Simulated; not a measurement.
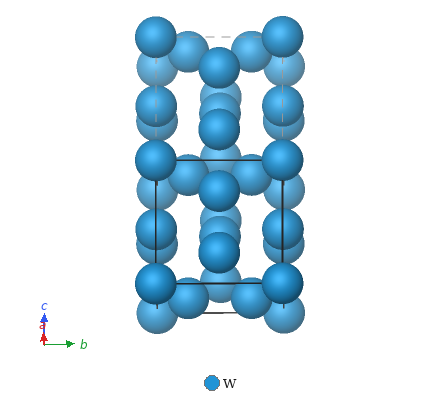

W (Pm-3n, No. 223): coordinates from a relaxation with DFT PBE, scalar-relativistic, plane waves, PAW.

```xyz
8
Lattice="5.0786 0.0000 0.0000 0.0000 5.0786 0.0000 0.0000 0.0000 5.0786" Properties=species:S:1:pos:R:3 pbc="T T T"
W     1.2697    0.0000    2.5393
W     3.8090    0.0000    2.5393
W     0.0000    2.5393    1.2697
W     0.0000    2.5393    3.8090
W     2.5393    3.8090    0.0000
W     2.5393    1.2697    0.0000
W     0.0000    0.0000    0.0000
W     2.5393    2.5393    2.5393
```

Q: What will a projected-potential map along [001] show? Computed as the sum of neutral-atom potentials (tabulated electron scattering factors, B = 0.5 Å²) projected along the beam and smoothed by 0.25 Å; brighter is more positive.

A: The columns repeat on a square net with a repeat of 5.08 Å (plane group p4mm). The brightest columns hold 2 W per repeat; in falling brightness follow 1 W (about 50 %). Brightness is counted from the darkest point of the image. The shortest distance between visible columns is 1.27 Å in projection (between W columns). Along the beam the structure repeats every 5.08 Å (by the cell; the image doesn't show it).

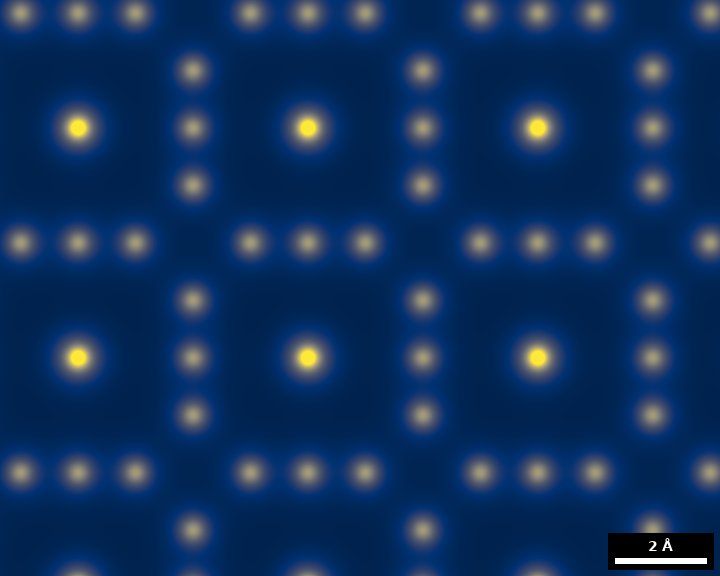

The simulated image.

Q: What mean inner potential do neutral atoms give for this crystal?

A: About 37 V (the sum of the forward scattering factors over the cell volume; bonding usually lowers the true value).

Run time: the PBE cell relaxation behind this (8 atoms in its input) took 2 min of wall time on one thread (processor not recorded). The program was a development build.
